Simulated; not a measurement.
Run report: WS2, geometry relaxation (part 2 of 2)

Continued. System: WS2 (R3m, 3 atoms in the cell). Method: DFT PBEsol, scalar-relativistic, plane waves, PAW, no spin polarisation; cutoff 420 eV, 12×12×12 k-mesh, Gaussian smearing of 0.02 eV. The structure derives from a Materials Project entry.

Geometry of the input (Å; fractional positions):
```
1.5924  0.9194  6.4898
-1.5924  0.9194  6.4898
0.0000  -1.8388  6.4898
W  0.0007  0.0007  0.0007
S  0.4141  0.4141  0.4141
S  0.2539  0.2539  0.2539
```

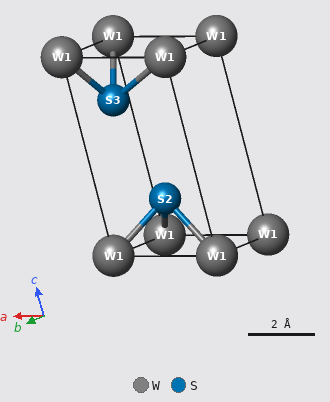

*The geometry at step 4 of the log (ball-and-stick view of the reduced cell, seen at an oblique angle; atoms are numbered from 1 in the order of the input).*

What the program printed, continued:
```
SCF iter   1: F=—  HF=-12029.076431 eV  |F-HF|=—  |Δ(HF+E_count)|=         —  Δρ=5.61e-5  dr2=2.40e-7  ethr=4.13e-7  ⟨swp⟩=3.0  Hψ=27902  notcnv=0
preconditioner: auto → none  [insulator: Δε(μ)=1.159 eV  Ē_g=8.864 eV  σ=0.020 eV  W_gap=1.00  n_scr=16 (ndim 8)  ℏωp=21.3 eV  f_vac=0.024  D(μ)=0.00/eV (n_scr^D=0)  ε∞_Penn≈6.8]
SCF iter   2: F=—  HF=-12029.076455 eV  |F-HF|=—  |Δ(HF+E_count)|=   2.38e-5  Δρ=2.74e-5  dr2=5.40e-8  ethr=9.25e-10  ⟨swp⟩=3.1  Hψ=6542  notcnv=0
SCF iter   3: F=—  HF=-12029.076455 eV  |F-HF|=—  |Δ(HF+E_count)|=   2.68e-8  Δρ=4.19e-6  dr2=3.82e-8  ethr=2.08e-10  ⟨swp⟩=2.0  Hψ=5670  notcnv=0
SCF iter   4: F=—  HF=-12029.076455 eV  |F-HF|=—  |Δ(HF+E_count)|=   5.82e-9  Δρ=2.35e-6  dr2=5.64e-9  ethr=1.47e-10  ⟨swp⟩=2.0  Hψ=4370  notcnv=0
SCF iter   5: F=—  HF=-12029.076455 eV  |F-HF|=—  |Δ(HF+E_count)|=  6.60e-10  Δρ=8.85e-7  dr2=3.11e-10  ethr=2.17e-11  ⟨swp⟩=2.4  Hψ=4184  notcnv=0
SCF iter   6: F=—  HF=-12029.076455 eV  |F-HF|=—  |Δ(HF+E_count)|=  1.27e-11  Δρ=4.52e-7  dr2=1.81e-10  ethr=1.20e-12  ⟨swp⟩=2.0  Hψ=4651  notcnv=0
SCF iter   7: F=-12029.076455 eV  HF=-12029.076455 eV  |F-HF|=1.82e-12  |Δ(HF+E_count)|=  2.18e-11  Δρ=1.07e-7  dr2=2.48e-12  ethr=1.00e-12  ⟨swp⟩=5.8  Hψ=16817  notcnv=0
SCF 7 converged in 7 iterations: F = -12029.076455 eV  dr2 = 2.48e-12
relax step   7: F+E_penalty+E_count = -12029.07645462 eV  Δ(F+E_penalty+E_count) = +3.191e-4 eV  max|allowed force component| = 8.315e-5 eV/Å  Δτ_max = 0.0000 Å  P = -0.007 GPa  Ω = 54.772 Å³  stress off target by 1.93e-2 GPa  SCF on the basis re-selected at this cell (its energy is not comparable with the rows above)  (7 SCF iters)
```

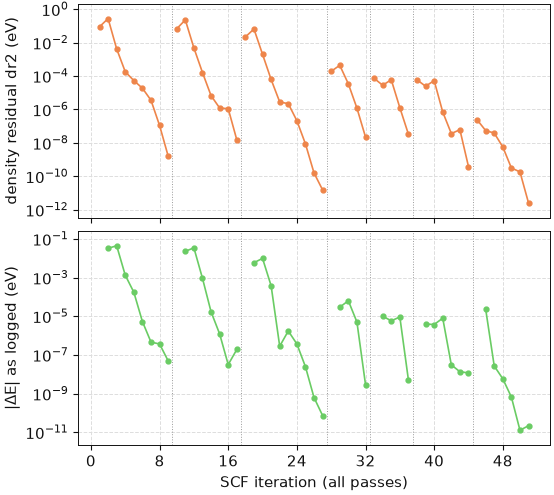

*Convergence of the self-consistent field: density residual dr2 and size of the energy change against the SCF iteration. The dotted lines part the SCF passes of the relaxation: geometry steps, rejected trials and re-solves on a re-selected basis.*

The 7 passes take 5 to 10 iterations each, 51 in all.

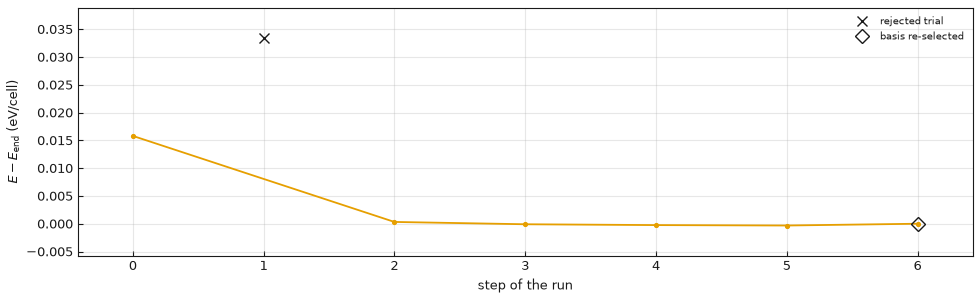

*Progress of the relaxation, step by step (the first geometry is step 0 here and step 1 in the log).*

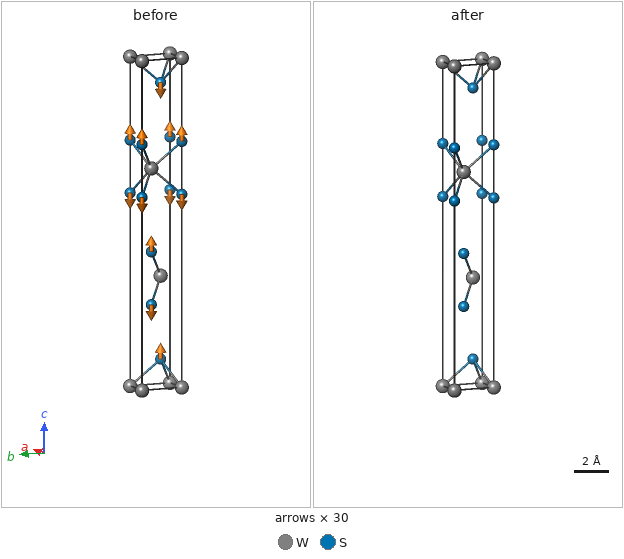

*Before (left) and after (right) the relaxation, at one scale (ball-and-stick view of the cell 3 times as large as that of the calculation, set on its symmetry axes, seen at an oblique angle). The orange arrows give the displacements (without the part carried along by the change of the cell), magnified 30 times.*

The energy falls by 16.1 meV per cell of the calculation in 5 geometry steps. Largest force component: 0.12 eV/Å at the start, under 0.0001 eV/Å at the end. Pressure: −2.88 GPa at the start and −0.01 GPa at the end. The line search rejected the trial step at point 1 (counted from 0) and went back. The largest moves relative to the cell, 0.033 Å, are those of S2 and S3. W stays in place. Cell: a = b 3.185 → 3.147 Å (−1.2 %), c 19.469 → 19.155 Å (−1.6 %). Volume −3.9 %. Distances before and after: W1–S2 2.411 → 2.399 Å. The space group stays R3m (No. 160). A last SCF at the same geometry on a re-selected plane-wave basis shifts the energy by +0.3 meV per cell of the calculation. (Atoms are counted from 1 in the order of the input.)

```
basis re-selected at this cell: Δ(F+E_penalty+E_count) = +3.191e-4 eV, ΔP = -0.001 GPa vs the last step (what re-selecting the basis moved, of the pressure what is left beyond the Pulay correction that the steps carried, after the strain that the cell walked since its last selection, with what the two solves' SCF thresholds leave and, on support functions, any second-order correction that the steps lacked; it is no measure of the basis error at this ecutwfc). The dense FFT grid was sized anew with the basis: this SCF ran on 24×45×24 points, the steps before it on 24×48×24, so part of this shift can come from that change (see relax.cell in the input reference). This SCF's stress stands 1.93e-2 GPa from its target on what of the cell is left free (relax.cell.stress_tol is 5.00e-2 GPa) and its largest allowed force component is 8.31e-5 eV/Å (relax.f_tol is 5.00e-3 eV/Å): within both
SCF converged after 7 iterations
Free energy (F): -12029.076455 eV
Harris-Foulkes:  -12029.076455 eV  (|F-HF|=1.82e-12)
Internal energy: -12029.076455 eV  (E = F + TS)
E sigma→0 (E₀):  -12029.076455 eV
Fermi energy:    11.592458 eV
--- Per-component energies (eV) ---
  E_band       = -201.415826
  E_kinetic    = 666.960583
  E_local      = -1914.507098  (includes V_loc(G=0)·N_el)
  E_nonlocal   = 60.336010
  E_hartree    = 769.139991
  E_xc         = -458.760378
  E_vxc        = -415.062880  (∫ρ·V_xc dr)
  E_paw        = -9604.530824  (= ΣΔE_a)
  E_vpaw       = -137.422321  (= ΣTr[D̂ρ^β])
  E_aug_tail   = -0.000067  (compensation charges beyond the density's cutoff)
  E_ewald      = -1548.060363
  E_core_change = 0.345691  (= ΣΔE_core)
  E_smearing   = -0.000000  (= −TS)
  E_closure    = 0.000000  (closes the sum)
  Σ components = -12029.076455   (vs F -12029.076455, Δ=0.00e0)
--- Forces (eV/Å), atoms counted from 1 ---
  atom   1  W      0.00000000    -0.00000000    -0.00002508
  atom   2  S      0.00000000     0.00000000     0.00008344
  atom   3  S     -0.00000000    -0.00000000    -0.00005749
  max |Σ_I F_I| component: 8.67e-7 eV/Å
--- Stress (GPa, compression-positive) ---
       -0.001156       0.000000       0.000000
        0.000000      -0.001156      -0.000000
        0.000000      -0.000000      -0.019259
  P = ⅓ Tr σ = -0.0072 GPa (-0.072 kbar)
--- Band table (eV; the first three rows and the last of 189) ---
  k-point 0: bands = ["-63.3516", "-27.6661", "-27.4688", "-27.4688", "-4.4812", "-2.5718", "3.5882", "7.6382", "7.6382", "8.9064", "8.9064", "9.3361", "9.8977", "13.4385", "13.4385", "13.6941", "13.6941"]
  k-point 1: bands = ["-63.3502", "-27.6614", "-27.4949", "-27.4748", "-4.3594", "-2.5338", "3.7363", "7.3311", "7.7584", "8.3531", "8.7155", "9.5882", "9.9416", "13.2945", "13.3868", "13.5794", "13.6673"]
  k-point 2: bands = ["-63.3466", "-27.6484", "-27.5657", "-27.4913", "-4.0117", "-2.4251", "4.1387", "6.6215", "7.5439", "8.0908", "8.2732", "9.5292", "9.8841", "12.6687", "13.3587", "13.5294", "14.1529"]
  k-point 188: bands = ["-63.3516", "-27.6662", "-27.4688", "-27.4688", "-4.3365", "-2.8586", "4.3611", "7.4407", "7.6289", "7.6289", "8.9263", "8.9263", "11.0131", "13.4984", "13.4984", "13.6053", "13.6053"]
--- Relaxed structure (6 steps of the walk, 5 accepted, 1 SCFs on fresh bases) ---
  F+E_penalty+E_count = -12029.07645462 eV   max|allowed force component| = 8.315e-5 eV/Å   (the final SCF, on the basis selected at the relaxed cell)
  cell:  # Å, volume = 54.7723 Å³
    - [1.5736392947701463, 0.9085410704593142, 6.38498285928952]
    - [-1.5736392947701463, 0.9085410704593142, 6.38498285928952]
    - [-5.910427952015473e-18, -1.8170821408694364, 6.38498285929652]
  atoms:
    - { symbol: W, position: [0.0006717636494939763, 0.0006717636494939763, 0.0006717636494939762] }
    - { symbol: S, position: [0.4158129170218392, 0.4158129170218392, 0.4158129170218392] }
    - { symbol: S, position: [0.2522153193286668, 0.2522153193286668, 0.2522153193286668] }
```

Trajectory as extended XYZ (Å, eV, eV/Å), 7 frames, from step=1 to step=7:
```
3
Lattice="1.5924 0.9194 6.4898 -1.5924 0.9194 6.4898 0.0000 -1.8388 6.4898" Properties=species:S:1:pos:R:3:forces:R:3 step=1 energy=-12029.06065 pressure_GPa=-2.88
W     0.0000    0.0000    0.0130    0.0000   0.0000   0.0058
S     0.0000    0.0000    8.0625    0.0000   0.0000  -0.1161
S     0.0000    0.0000    4.9437    0.0000   0.0000   0.1103
3
Lattice="1.5462 0.8927 6.4542 -1.5462 0.8927 6.4542 0.0000 -1.7853 6.4542" Properties=species:S:1:pos:R:3:forces:R:3 step=2 energy=-12029.04296 pressure_GPa=2.31 accepted=F
W     0.0000    0.0000    0.0131    0.0000   0.0000  -0.0058
S     0.0000    0.0000    8.0661    0.0000   0.0000  -0.2307
S     0.0000    0.0000    4.8685    0.0000   0.0000   0.2364
3
Lattice="1.5745 0.9090 6.4527 -1.5745 0.9090 6.4527 0.0000 -1.8180 6.4527" Properties=species:S:1:pos:R:3:forces:R:3 step=3 energy=-12029.07613 pressure_GPa=-0.50
W     0.0000    0.0000    0.0130    0.0000   0.0000   0.0008
S     0.0000    0.0000    8.0354    0.0000   0.0000  -0.0611
S     0.0000    0.0000    4.8964    0.0000   0.0000   0.0603
3
Lattice="1.5731 0.9083 6.4303 -1.5731 0.9083 6.4303 0.0000 -1.8165 6.4303" Properties=species:S:1:pos:R:3:forces:R:3 step=4 energy=-12029.07655 pressure_GPa=-0.07
W     0.0000    0.0000    0.0130    0.0000   0.0000   0.0000
S     0.0000    0.0000    8.0114    0.0000   0.0000  -0.0136
S     0.0000    0.0000    4.8754    0.0000   0.0000   0.0137
3
Lattice="1.5732 0.9083 6.4054 -1.5732 0.9083 6.4054 0.0000 -1.8166 6.4054" Properties=species:S:1:pos:R:3:forces:R:3 step=5 energy=-12029.07670 pressure_GPa=0.07
W     0.0000    0.0000    0.0129    0.0000   0.0000  -0.0005
S     0.0000    0.0000    7.9853    0.0000   0.0000   0.0094
S     0.0000    0.0000    4.8517    0.0000   0.0000  -0.0089
3
Lattice="1.5736 0.9085 6.3850 -1.5736 0.9085 6.3850 0.0000 -1.8171 6.3850" Properties=species:S:1:pos:R:3:forces:R:3 step=6 energy=-12029.07677 pressure_GPa=-0.01
W     0.0000    0.0000    0.0129    0.0000   0.0000   0.0000
S     0.0000    0.0000    7.9649    0.0000   0.0000  -0.0001
S     0.0000    0.0000    4.8312    0.0000   0.0000   0.0001
3
Lattice="1.5736 0.9085 6.3850 -1.5736 0.9085 6.3850 0.0000 -1.8171 6.3850" Properties=species:S:1:pos:R:3:forces:R:3 step=7 energy=-12029.07646 pressure_GPa=-0.01
W     0.0000    0.0000    0.0129    0.0000   0.0000   0.0000
S     0.0000    0.0000    7.9649    0.0000   0.0000   0.0001
S     0.0000    0.0000    4.8312    0.0000   0.0000  -0.0001
```

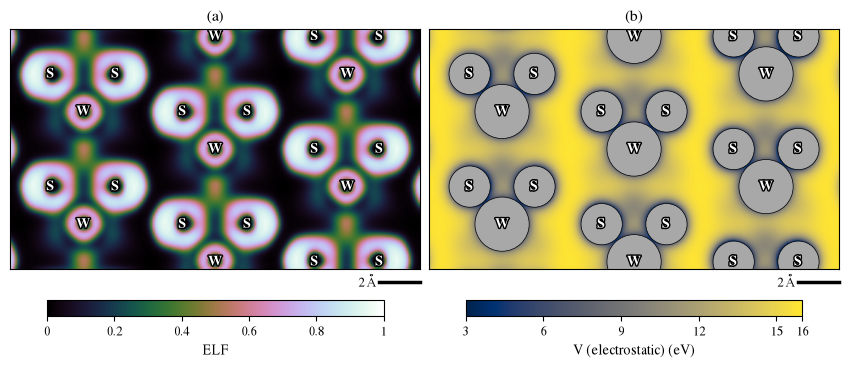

*(a) ELF; (b) electrostatic potential energy of an electron on the (110) plane of the conventional cell. Grey discs, where drawn, cover atomic cores.*

W–S (2.40 Å): the ELF is about 0.50 at the midpoint. The ELF has a maximum of about 0.55 in the space between the atoms. The strong features right at W lie inside the PAW spheres (semicore, d or f shells) and say nothing about bonding. Outside the cores the potential energy rises away from the atoms and is highest about 2.4 Å from the nearest atoms; outside the discs it spans about 13 eV, and its zero is arbitrary. The plotted fields are those of the smooth pseudo-waves, so they aren't physical inside the PAW spheres.

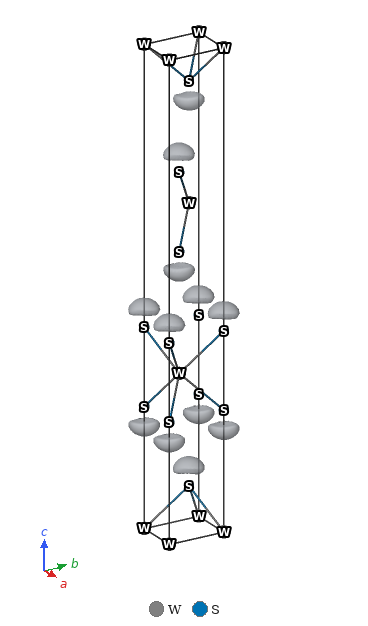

*Isosurface of the electron localisation function at 0.9 (grey), seen slightly off an axis. Only the valence region is drawn (cores and ρ < 0.01 e/Å³ removed). Sticks mark near contacts. The outline is the cell set on symmetry axes.*

Along the contacts the grid gives the following. W–S (2.40 Å): the ELF is about 0.50 at the midpoint.

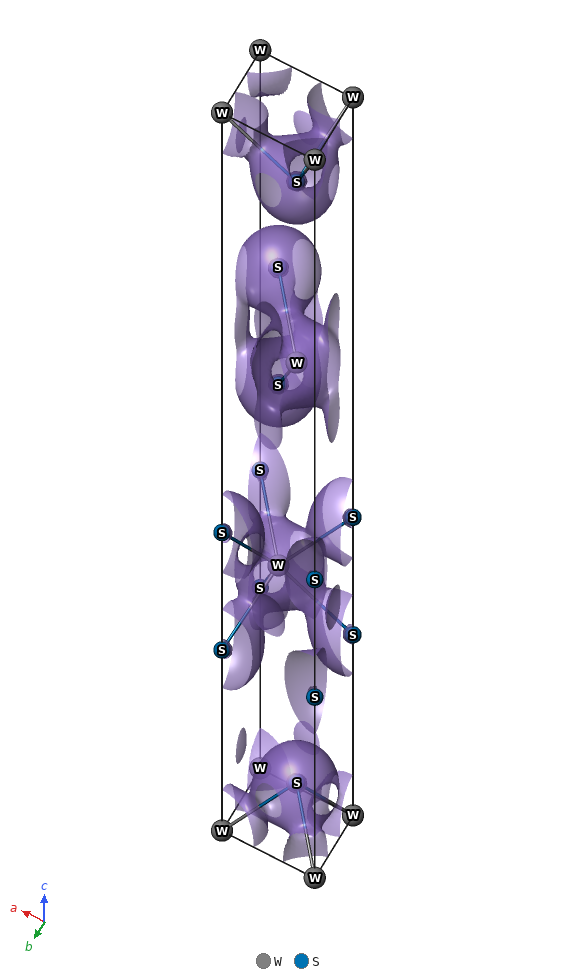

*Isosurface of the valence electron density at 0.5 e/Å³ (purple), seen at an oblique angle. Sticks mark near contacts. The outline is the cell set on symmetry axes.*

At this value the density is joined into sheets; it holds about 70 % of the electrons treated as valence (semicore included). On the grid the lowest density along these lines, outside the cores, is 0.64 e/Å³ (W–S, 2.40 Å).

Key numbers:

| quantity | value |
| --- | --- |
| outcome | converged |
| space group (tolerance 0.01 Å) | R3m (160) |
| electrons treated | 26 |
| free energy | −12029.0765 eV |
| Fermi energy | 11.592 eV |
| gap on the k-point mesh | 1.16 eV |
| pressure | −0.01 GPa |
| final volume | 54.77 Å³ |
| largest force (length of the vector) at the end | under 0.001 eV/Å |
| final cell | a = 6.639 Å, b = 6.639 Å, c = 6.639 Å, α = 27.42°, β = 27.42°, γ = 27.42° |
| wall time | 3.6 min |
| peak memory | 0.49 GiB |

Notes:

Spin–orbit coupling is left out, which matters for W.
